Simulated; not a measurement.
```xyz
12
Lattice="3.6973 0.0000 0.0000 -1.8486 3.2019 0.0000 0.0000 0.0000 20.6131" Properties=species:S:1:pos:R:3 pbc="T T T"
C     0.0000    2.1346    3.4356
C     0.0000    0.0000   10.3066
C     1.8487    1.0673   17.1775
Cl    0.0000    0.0000    0.0000
Cl    1.8487    1.0673    6.8710
Cl    0.0000    2.1346   13.7421
Gd    1.8487    1.0673    2.1308
Gd    0.0000    2.1346    9.0017
Gd    0.0000    0.0000   15.8729
Gd    0.0000    0.0000    4.7402
Gd    1.8487    1.0673   11.6114
Gd    0.0000    2.1346   18.4823
```

Space group R-3m; a cell that goes back to a database of computed crystals (as listed there, or changed since), not necessarily the ambient phase; spin-polarised.

Computed with an electronic-structure code, DFT PBE, scalar-relativistic, plane waves, PAW.

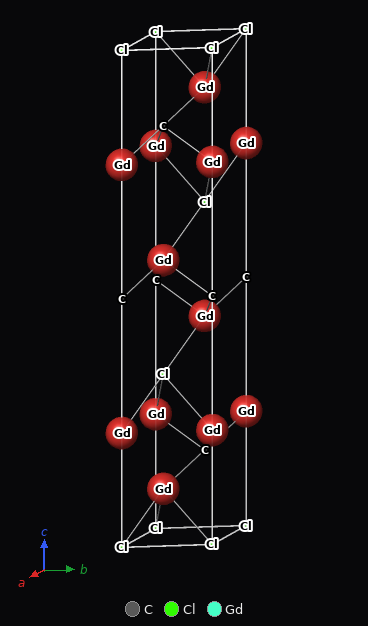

Gd2CCl. Isosurface of the magnetisation density (up minus down) at +1.5 e/Å³ (red), seen slightly off an axis. Sticks mark near contacts.

Q: Where is the spin, and how is it ordered?

A: The largest spin moments sit on Gd: +6.9 μB (×6) in one cell of 12 atoms, with smaller moments on other sites: C (up to −0.11 μB): parallel moments (a ferromagnetic arrangement) in this solution. The cell of the calculation (4 atoms) carries 14.3 μB of net spin moment.

Cost: the PBE cell relaxation behind this (4 atoms in its input) took 36 s on 8 threads of Arm Neoverse V1, with a peak memory of 0.77 GiB. The command was `dft run input.yaml --threads 8 --pin off --max-ram 14336MiB --backend cpu --events-out ev --progress --plain --runs-dir out`. The host was shared, and the program was a development build.
